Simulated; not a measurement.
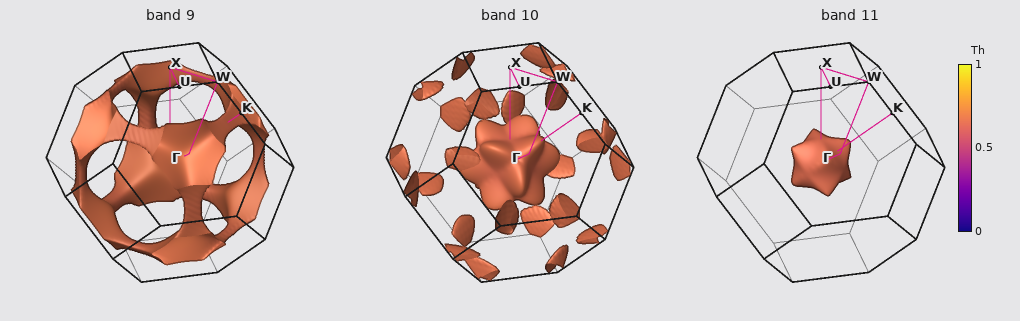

Fermi surface of ThS (Fm-3m), coloured by the weight of the states on Th (Voronoi cells).

Level of theory: DFT PBE, scalar-relativistic, plane waves, PAW; levels and slopes on a dense k mesh at the converged density. No spin polarisation. k mesh for the levels: 34×34×34. The geometry was not relaxed.

Q: On which elements do the states at the Fermi level lie?

A: Band 9: Th (67 %) and S (33 %). Band 10: Th (67 %) and S (33 %). Band 11: Th (65 %) and S (35 %).

Spin-orbit coupling is left out; with Th it can split, shift or remove sheets.

The run behind this (2 atoms in its input) took 14 s on one thread of Intel Xeon 6975P-C (Granite Rapids), with a peak memory of 0.67 GiB. The host was shared, and the program was a development build.
